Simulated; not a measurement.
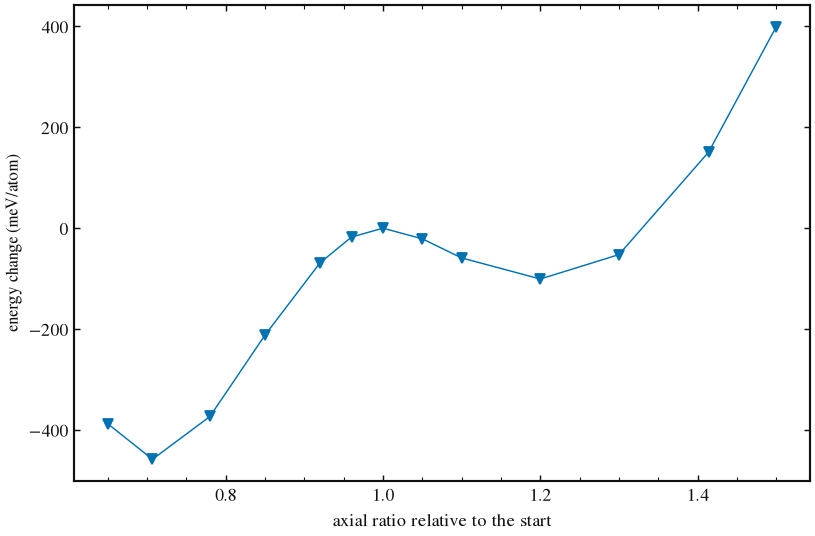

Plotted: energy change against relative axial ratio.

How it was computed, with an electronic-structure code: deformation of a crystal at fixed volume, lengths along the axis scaled against those across it, fractional coordinates fixed, by plane-wave density functional theory with PAW datasets, free energies less that of the undisturbed cell, pressure positive in compression; scalar-relativistic. Level: PBEsol, no spin polarisation.

For which of these solids was it computed?
A. Ir, P6_3/mmc (No. 194), 14.1 Å³/atom, path axial
B. W, Fm-3m (No. 225), 16.7 Å³/atom, path tetragonal
C. AlN, P6_3mc (No. 186), 10.4 Å³/atom, path axial

B, W: energy change from −458 meV/atom to 400 meV/atom. The others give: Ir, energy change from 0 meV/atom to 840 meV/atom; AlN, energy change from 0 meV/atom to 550 meV/atom.

For AlN, limits of the calculation: reference crystal is not relaxed; the atomic fractions, and in a volume scan the shape, are frozen while scaling, which makes layered, chain and framework solids too stiff.

For Ir, limits of the calculation: the atomic fractions, and in a volume scan the shape, are frozen while scaling, which makes layered, chain and framework solids too stiff.

For W, limits of the calculation: reference crystal is not relaxed.

Run times: 31 of the runs behind this (PBEsol single point) took 3.1 to 21 s of wall time each (median 6.9 s), on one thread of Arm Neoverse V2 or Intel Xeon Platinum 8488C (Sapphire Rapids). Launch command: `dft run input.yaml --threads 1 --pin off --max-ram 2560MiB --backend cpu --events-out ev --progress --plain --runs-dir out`. The hosts were shared with other jobs. The program was a development build.
